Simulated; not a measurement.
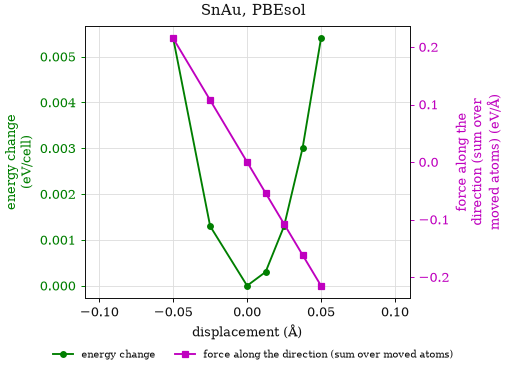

The picture above shows the energy change and force along the direction (sum over moved atoms) against displacement for SnAu, space group P6_3/mmc (No. 194).

The given structure:
```yaml
crystal:
  lattice:
    - [4.33512, 0.00000, 0.00000]
    - [-2.16756, 3.75433, 0.00000]
    - [0.00000, 0.00000, 5.55288]
  atoms:
    - { symbol: Sn, position: [0.33333, 0.66667, 0.25000] }
    - { symbol: Sn, position: [0.66667, 0.33333, 0.75000] }
    - { symbol: Au, position: [0.00000, 0.00000, 0.00000] }
    - { symbol: Au, position: [0.00000, 0.00000, 0.50000] }
```

How it was computed, with an electronic-structure code: all atoms of one element of a crystal moved along a line, all else fixed, by plane-wave density functional theory with PAW datasets, free energies less that of the undisturbed cell; scalar-relativistic. Level: PBEsol, no spin polarisation.

```tsv
setting	value
wave cutoff	420 eV
k mesh	12×12×10
occupations	Gaussian
smearing width	0.15 eV
k shift	(0, 0, 0) (mesh steps)
start	relaxed
moved element	Au
direction	(0, 0, -1) (Cartesian unit vector)
```

The points at displacement −0.075, −0.025, 0.05 and 0.1 follow from computed ones by symmetry.

The points at displacement −0.1000 Å, −0.0750 Å, 0.0625 Å, 0.0750 Å, 0.0875 Å and 0.1000 Å are left out of the plot. What values does the calculation give there?

| displacement (Å) | energy change (eV/cell) | force along the direction (sum over moved atoms) (eV/Å) |
| --- | --- | --- |
| −0.1000 | 0.0215 | 0.4282 |
| −0.0750 | 0.0121 | 0.3220 |
| 0.0625 | 0.0084 | −0.2686 |
| 0.0750 | 0.0121 | −0.3220 |
| 0.0875 | 0.0164 | −0.3752 |
| 0.1000 | 0.0215 | −0.4282 |

Timing: 9 of the runs behind this (PBEsol single point; inputs of 4 atoms) took 21 to 29 s of wall time each (median 28 s), on one thread of Arm Neoverse V2. Launch command: `dft run input.yaml --threads 1 --pin off --max-ram 2560MiB --backend cpu --events-out ev --progress --plain --runs-dir out`. The hosts were shared with other jobs. The program was a development build.
